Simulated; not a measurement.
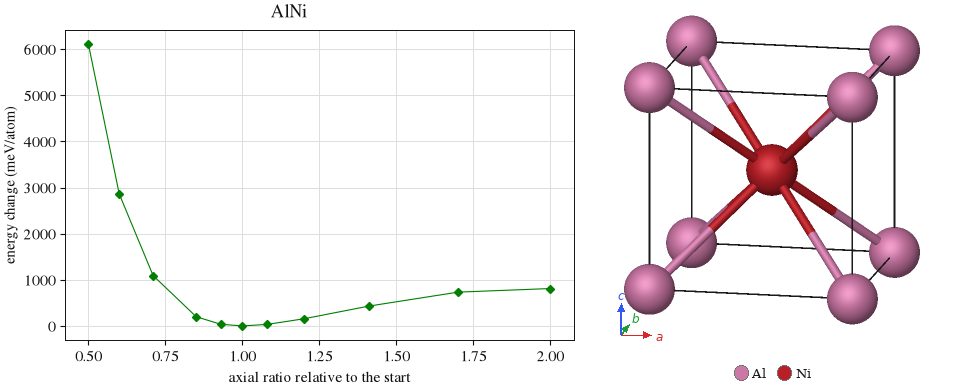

Plotted: energy change against relative axial ratio for AlNi, space group Pm-3m (No. 221). The cell is drawn beside the plot.

Starting cell:
```
CELL_PARAMETERS angstrom
2.88100 0.00000 0.00000
0.00000 2.88100 0.00000
0.00000 0.00000 2.88100
ATOMIC_POSITIONS crystal
Al 0.00000 0.00000 0.00000
Ni 0.50000 0.50000 0.50000
```

Calculation: deformation of a crystal at fixed volume, lengths along the axis scaled against those across it, fractional coordinates fixed, by plane-wave density functional theory with PAW datasets, free energies less that of the undisturbed cell, pressure positive in compression; scalar-relativistic. Level: PBE, no spin polarisation.

wave cutoff 420 eV; k mesh 18×18×18; occupations Gaussian; smearing width 0.15 eV; k shift (0, 0, 0) (mesh steps); start as given; path trigonal; axis direction (0.5774, 0.5774, 0.5774) (Cartesian unit vector).

From this curve and the settings, what does the calculation give for the pressure at the same points?

The pressure goes from 137 GPa at relative axial ratio 0.50 to 29 GPa at 2.00, not monotonically, with a low of 2 GPa at 1.00.

```json
{"axial ratio relative to the start": "0.50", "pressure (GPa)": "137"}
{"axial ratio relative to the start": "0.60", "pressure (GPa)": "72"}
{"axial ratio relative to the start": "0.71", "pressure (GPa)": "31"}
{"axial ratio relative to the start": "0.85", "pressure (GPa)": "8"}
{"axial ratio relative to the start": "0.93", "pressure (GPa)": "3"}
{"axial ratio relative to the start": "1.00", "pressure (GPa)": "2"}
{"axial ratio relative to the start": "1.08", "pressure (GPa)": "3"}
{"axial ratio relative to the start": "1.20", "pressure (GPa)": "7"}
{"axial ratio relative to the start": "1.41", "pressure (GPa)": "16"}
{"axial ratio relative to the start": "1.70", "pressure (GPa)": "27"}
{"axial ratio relative to the start": "2.00", "pressure (GPa)": "29"}
```

Note: atoms far too close at some points of the scan; no spin polarisation, a magnetic state may lie lower; reference crystal is not relaxed.

Time and hardware: 11 of the runs behind this (PBE single point; inputs of 2 atoms) needed 11 to 33 s of wall time each (median 23 s), on one thread of Intel Xeon at 2.5 GHz (Skylake/Cascade Lake). Launch command: `dft run input.yaml --threads 1 --pin off --max-ram 2560MiB --backend cpu --events-out ev --progress --plain --runs-dir out`. The hosts were shared, so the times are rough. The program was a development build.
